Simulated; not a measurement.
**Run report: TiCo₂, geometry relaxation (part 1 of 2)**

TiCo₂ (6 atoms in the cell), computed with DFT PBE, scalar-relativistic, plane waves, PAW, spin-polarised.

The structure derives from an entry of the Crystallography Open Database. The run did not end well. It belongs to a series of runs on one base structure; here: input fault: a relaxation cut at too few steps. Figures and captions count atoms from 1; the log counts them from 0 in places.

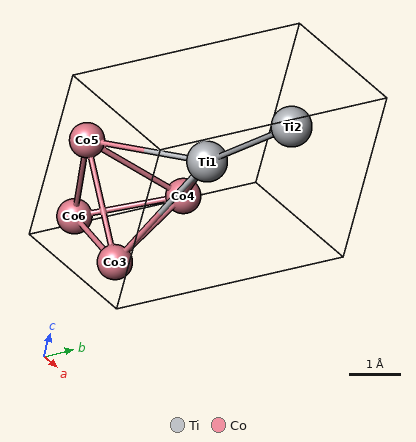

Figure 1. The structure as given in the input (ball-and-stick view of the cell of the calculation, set on other vectors, seen slightly off an axis; atoms are numbered from 1 in the order of the input). Near neighbours in the crystal (not all of them lie inside the picture): Ti has 12 Co at 2.57 to 3.10 Å and 4 Ti at 2.82 to 3.03 Å; Co has 6 Co at 2.23 to 2.53 Å and 6 Ti at 2.57 to 3.10 Å.

## Input file
```yaml
crystal:
  lattice:
    - [0.0, 3.352, 3.352]
    - [3.352, 0.0, 3.352]
    - [3.352, 3.352, 0.0]
  atoms:
    - { symbol: Ti, position: [0.5045497086, 0.5105897175, 0.5133793045], spin: -0.35 }
    - { symbol: Ti, position: [0.7228691124, 0.7556146435, 0.7858671594], spin: -0.35 }
    - { symbol: Co, position: [0.1232622867, 0.1768613112, 0.0769493983], spin: 0.88 }
    - { symbol: Co, position: [0.6056704575, 0.1470664847, 0.1080112839], spin: 0.88 }
    - { symbol: Co, position: [0.0821901877, 0.154076765, 0.6281476541], spin: 0.88 }
    - { symbol: Co, position: [0.1260591698, 0.6162193798, 0.1312082959], spin: 0.88 }
basis:
  ecutwfc: 420
kpoints:
  mp_grid: { grid: [6, 6, 6] }
hamiltonian:
  xc: pbe
scf:
  occupations: { method: gaussian, width: 0.1 }
output:
  forces: true
  stress: true
  eigenvalues: true
  populations: true
magnetization:
  spin_polarized: true
relax:
  adjacent_minimum: "off"
  f_tol: 0.005
  max_steps: 2
  cell: { stress_tol: 0.05 }
```

Machine: 1 thread of Arm Neoverse V1, 24 GiB of memory available, shared host.

Command:
```bash
dft run input.yaml --threads 1 --pin off --max-ram 2560MiB --backend cpu --events-out ev --progress --plain --runs-dir out
```

## The program's output
```
Engine: dft, aarch64-unknown-linux-gnu
Pseudopotentials: kind: paw
Pseudopotential: Ti, paw, valence charge 12, recommended cutoff 420 eV (normal), Ti.paw
Pseudopotential: Co, paw, valence charge 17, recommended cutoff 420 eV (normal), Co.paw
Functional definition: PBE
  parameter kappa = 0.804
  parameter beta = 0.06672455060314922
  exchange = pbe_x(kappa = kappa, mu = beta*pi^2/3)
  correlation = pbe_c(beta = beta)
Crystal: 6 atoms, lattice volume = 75.326 Å³
Basis set: ecut = 420 eV, 1459 PW (Γ), exchange–correlation on 64×64×64 points (8 copies of the dense FFT grid, shifted against one another)
Bands: 58, of which v1, the nominal top of the filled ones, is band 46 counted from 1 (45 counted from 0)
Symmetry: 1 space group operations
Space group: P1 (ITA 1), of the structure as read, at distance tolerance 4.2e-5 Å
Magnetic group: BNS 1.1 (UNI 1), of the structure as read, at distance tolerance 4.2e-5 Å
k-points: 112 of 216 (time reversal used)
Non-local potential: Ti, projectors of the file, l = 0: 3, l = 1: 2, l = 2: 3, l = 3: 1
Non-local potential: Co, projectors of the file, l = 0: 3, l = 1: 2, l = 2: 3, l = 3: 1
PAW form: soft (Blöchl's): semilocal exchange-correlation on the pseudo side does not see the compensation charge
PAW one-centre angular grid: Ti, 590 points (default); XC on 64 Gauss nodes
PAW one-centre angular grid: Co, 590 points (default); XC on 64 Gauss nodes
Initial density: superposition of atomic densities (chi_scale 0.1, normalization cell)
Starting moments: Σ|m| = 4.22 μB on 6 of 6 sites
Initial wavefunctions: pseudopotential atomic-orbital guess
Functional: x = pbe(κ = 0.804, μ = 0.2195149727645171), c = pbe(β = 0.06672455060314922)
SCF iter   1: F=—  HF=-25504.997963 eV  |F-HF|=—  |Δ(HF+E_count)|=         —  Δρ=7.08e-2 (↑3.99e-2 ↓7.08e-2)  dr2=6.44e0  dr2_m=2.50e-1  M=3.200 μB ∫|m|=4.201 μB  β_m=0.30  ethr=3.10e-3  ⟨swp⟩=3.7  Hψ=37138  notcnv=0
Mixer restart at iter 1: flushing history
preconditioner: auto → Kerker (q_TF=auto, 2.821 Å⁻¹)  [metal: Δε(μ)=0.002 eV  Ē_g=4.639 eV  σ=0.100 eV  W_gap=0.01  n_scr=26 (ndim 8)  ℏωp=28.4 eV  f_vac=0.000  D(μ)=7.98/eV (n_scr^D=112)]
spin=Collinear: Kerker preconditioning applied to the charge; magnetization (m = ρ↑ − ρ↓) channel mixes plain (no charge-response kernel on spin).
SCF iter   2: F=—  HF=-25502.599290 eV  |F-HF|=—  |Δ(HF+E_count)|=    2.40e0  Δρ=2.97e-2 (↑2.38e-2 ↓2.97e-2)  dr2=3.04e0  dr2_m=1.25e-1  M=3.067 μB ∫|m|=4.206 μB  β_m=0.37  ethr=3.10e-3  ⟨swp⟩=2.0  Hψ=20856  notcnv=0  defer=1057
SCF iter   3: F=—  HF=-25503.674727 eV  |F-HF|=—  |Δ(HF+E_count)|=    1.08e0  Δρ=2.04e-2 (↑2.04e-2 ↓1.84e-2)  dr2=2.17e0  dr2_m=4.07e-2  M=2.946 μB ∫|m|=4.194 μB  β_m=0.69  ethr=3.10e-3  ⟨swp⟩=2.0  Hψ=14547  notcnv=0  defer=1057
SCF iter   4: F=—  HF=-25505.343009 eV  |F-HF|=—  |Δ(HF+E_count)|=    1.67e0  Δρ=1.65e-2 (↑1.20e-2 ↓1.65e-2)  dr2=7.91e-1  dr2_m=8.17e-3  M=2.608 μB ∫|m|=4.142 μB  β_m=0.78  ethr=2.36e-3  ⟨swp⟩=3.1  Hψ=21063  notcnv=0  defer=1044
SCF iter   5: F=—  HF=-25505.308642 eV  |F-HF|=—  |Δ(HF+E_count)|=   3.44e-2  Δρ=1.10e-2 (↑1.10e-2 ↓8.12e-3)  dr2=1.70e-1  dr2_m=2.89e-3  M=2.462 μB ∫|m|=4.092 μB  β_m=0.89  ethr=8.60e-4  ⟨swp⟩=2.5  Hψ=20587  notcnv=0  defer=813
SCF iter   6: F=—  HF=-25505.350728 eV  |F-HF|=—  |Δ(HF+E_count)|=         —  Δρ=8.18e-3 (↑8.18e-3 ↓2.68e-3)  dr2=2.88e-2  dr2_m=1.34e-2  M=2.340 μB ∫|m|=4.019 μB  β_m=0.89  ethr=1.85e-4  ⟨swp⟩=2.1  Hψ=19662  notcnv=0  defer=802
Mixer restart at iter 6: flushing history
SCF iter   7: F=—  HF=-25505.360030 eV  |F-HF|=—  |Δ(HF+E_count)|=   9.30e-3  Δρ=9.72e-3 (↑6.49e-3 ↓9.72e-3)  dr2=1.12e-1  dr2_m=2.57e-3  M=2.284 μB ∫|m|=4.008 μB  β_m=0.57  ethr=3.13e-5  ⟨swp⟩=2.0  Hψ=25205  notcnv=0  defer=806  recentre
SCF iter   8: F=—  HF=-25505.347293 eV  |F-HF|=—  |Δ(HF+E_count)|=   1.27e-2  Δρ=5.58e-3 (↑5.58e-3 ↓2.25e-3)  dr2=1.83e-2  dr2_m=4.94e-3  M=2.300 μB ∫|m|=3.996 μB  β_m=0.67  ethr=3.13e-5  ⟨swp⟩=2.0  Hψ=26038  notcnv=0  defer=811
SCF iter   9: F=—  HF=-25505.345183 eV  |F-HF|=—  |Δ(HF+E_count)|=   2.11e-3  Δρ=1.79e-3 (↑1.79e-3 ↓1.08e-3)  dr2=2.71e-3  dr2_m=3.07e-4  M=2.261 μB ∫|m|=3.967 μB  β_m=0.54  ethr=1.99e-5  ⟨swp⟩=2.0  Hψ=19172  notcnv=0  defer=809
SCF iter  10: F=—  HF=-25505.344689 eV  |F-HF|=—  |Δ(HF+E_count)|=   4.93e-4  Δρ=3.17e-4 (↑3.17e-4 ↓2.07e-4)  dr2=1.92e-5  dr2_m=4.14e-5  M=2.246 μB ∫|m|=3.955 μB  β_m=0.61  ethr=2.95e-6  ⟨swp⟩=2.0  Hψ=17607  notcnv=0  defer=809
SCF iter  11: F=—  HF=-25505.344701 eV  |F-HF|=—  |Δ(HF+E_count)|=   1.13e-5  Δρ=1.52e-4 (↑1.52e-4 ↓1.38e-4)  dr2=1.47e-5  dr2_m=9.74e-6  M=2.243 μB ∫|m|=3.947 μB  β_m=0.80  ethr=2.08e-8  ⟨swp⟩=2.0  Hψ=23394  notcnv=0  defer=809
SCF iter  12: F=—  HF=-25505.344706 eV  |F-HF|=—  |Δ(HF+E_count)|=   4.82e-6  Δρ=1.31e-4 (↑1.31e-4 ↓1.01e-4)  dr2=1.80e-5  dr2_m=1.66e-6  M=2.243 μB ∫|m|=3.942 μB  β_m=0.74  ethr=1.60e-8  ⟨swp⟩=2.0  Hψ=23403  notcnv=0  defer=809
SCF iter  13: F=—  HF=-25505.344703 eV  |F-HF|=—  |Δ(HF+E_count)|=   2.40e-6  Δρ=6.66e-5 (↑5.19e-5 ↓6.66e-5)  dr2=6.33e-6  dr2_m=5.13e-7  M=2.243 μB ∫|m|=3.940 μB  β_m=0.74  ethr=1.60e-8  ⟨swp⟩=2.0  Hψ=23162  notcnv=0  defer=809
SCF iter  14: F=—  HF=-25505.344703 eV  |F-HF|=—  |Δ(HF+E_count)|=   2.73e-7  Δρ=2.53e-5 (↑2.53e-5 ↓1.47e-5)  dr2=2.88e-7  dr2_m=2.56e-7  M=2.243 μB ∫|m|=3.939 μB  β_m=0.87  ethr=6.88e-9  ⟨swp⟩=2.0  Hψ=16828  notcnv=0  defer=809
SCF iter  15: F=—  HF=-25505.344703 eV  |F-HF|=—  |Δ(HF+E_count)|=   1.02e-7  Δρ=2.32e-5 (↑1.93e-5 ↓2.32e-5)  dr2=7.10e-7  dr2_m=7.28e-8  M=2.243 μB ∫|m|=3.938 μB  β_m=0.87  ethr=3.13e-10  ⟨swp⟩=2.0  Hψ=22551  notcnv=0  defer=809
SCF iter  16: F=—  HF=-25505.344703 eV  |F-HF|=—  |Δ(HF+E_count)|=   2.00e-8  Δρ=1.53e-5 (↑1.30e-5 ↓1.53e-5)  dr2=3.15e-7  dr2_m=1.16e-8  M=2.243 μB ∫|m|=3.937 μB  β_m=0.77  ethr=3.13e-10  ⟨swp⟩=2.0  Hψ=23492  notcnv=0  defer=809
SCF iter  17: F=—  HF=-25505.344703 eV  |F-HF|=—  |Δ(HF+E_count)|=   8.81e-9  Δρ=1.12e-5 (↑6.40e-6 ↓1.12e-5)  dr2=1.36e-7  dr2_m=9.49e-9  M=2.243 μB ∫|m|=3.937 μB  β_m=0.88  ethr=3.13e-10  ⟨swp⟩=2.2  Hψ=15296  notcnv=0  defer=809
SCF iter  18: F=—  HF=-25505.344703 eV  |F-HF|=—  |Δ(HF+E_count)|=   1.29e-8  Δρ=1.01e-5 (↑1.01e-5 ↓7.81e-6)  dr2=1.32e-7  dr2_m=2.13e-9  M=2.243 μB ∫|m|=3.937 μB  β_m=0.64  ethr=1.48e-10  ⟨swp⟩=2.0  Hψ=23139  notcnv=0  defer=809
SCF iter  19: F=—  HF=-25505.344703 eV  |F-HF|=—  |Δ(HF+E_count)|=   1.89e-8  Δρ=2.08e-6 (↑1.17e-6 ↓2.08e-6)  dr2=4.33e-9  dr2_m=4.21e-10  M=2.242 μB ∫|m|=3.936 μB  β_m=0.76  ethr=1.43e-10  ⟨swp⟩=2.0  Hψ=17498  notcnv=0  defer=809
SCF iter  20: F=-25505.344703 eV  HF=-25505.344703 eV  |F-HF|=2.29e-8  |Δ(HF+E_count)|=   1.26e-9  Δρ=4.08e-6 (↑2.34e-6 ↓4.08e-6)  dr2=2.53e-8  dr2_m=6.13e-10  M=2.243 μB ∫|m|=3.936 μB  ethr=4.71e-12  ⟨swp⟩=7.7  Hψ=45730  notcnv=0
SCF 1 converged in 20 iterations: F = -25505.344703 eV  dr2 = 2.53e-8
  greatest PAW one-centre occupation: 1.000 electrons in one spin orbital (limit 2), on the Co atom at site 3 (counted from 0), in its partial waves of l = 0
relax step   1: F+E_penalty+E_count = -25505.34470343 eV  Δ(F+E_penalty+E_count) = +0.000e0 eV  max|allowed force component| = 1.733e0 eV/Å  Δτ_max = 0.0000 Å  P = +0.220 GPa  Ω = 75.326 Å³  (20 SCF iters, dr2 threshold 1.00e-7 eV, accepted)
Crystal: 6 atoms, lattice volume = 73.764 Å³
Basis set: ecut = 420 eV, 1451 PW (Γ), exchange–correlation on 64×64×64 points (8 copies of the dense FFT grid, shifted against one another)
Initial density: handed on by an earlier stage of this run
Starting moments: Σ|m| = 4.22 μB on 6 of 6 sites; this step starts from the density that it was given
Initial wavefunctions: those handed on with the density
iter 1 solved again at ethr=1.70e-4 eV; its pass at ethr=3.10e-3 eV (dr2=1.57e-1 eV) is discarded
```

Cost: the PBE cell relaxation behind this (6 atoms in its input) lasted 10 min of wall time on one thread of Arm Neoverse V1. The machine was shared, and the program was a development build.
